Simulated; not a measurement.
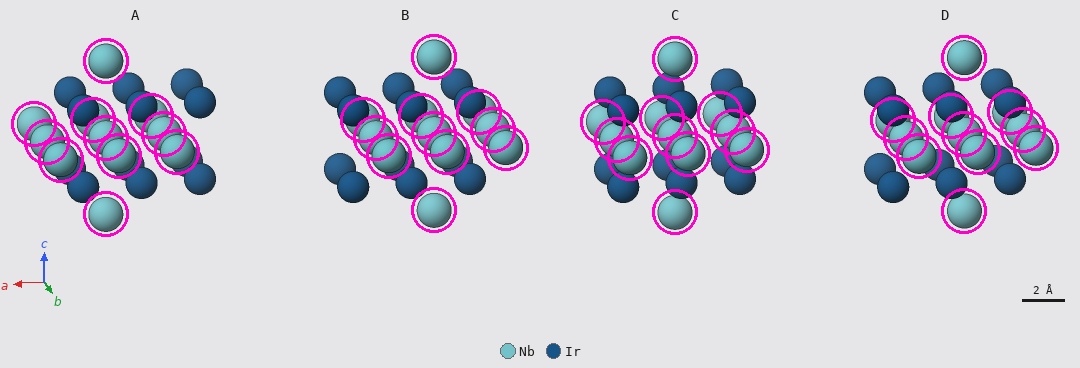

4 geometries from a converged minimum-energy path of a 2-atom cell of NbIr (set up in P4/mmm), shuffled. Style: spheres-only. Shown: the atoms within 4.4 Å of the middle of the path, from a free direction. The moving atom is ringed, with any periodic copies.

Level of theory: DFT, PBE, all-electron LAPW, scalar-relativistic. Set-up: plane-wave cutoff 363 eV; k-point mesh 8 × 8 × 6; Fermi-Dirac smearing 0.05 eV; 5 movable images; climbing image.

Question: Which of them lies highest in energy?

Answer: C. In order along the path, whose images run from 0 to 6: B (image 0, 0.00 eV), D (image 1, +0.54 eV), C (image 3, +2.83 eV), A (image 6, 0.00 eV). The Nb atom travels furthest, 2.88 Å from end to end, along +a, on a straight line. At the highest image its nearest neighbour (Ir) is 2.41 Å away, against 2.81 Å at the start.

The run took 84 min on 4 threads of Arm Neoverse N1 (shared host), peak memory 2 GiB.
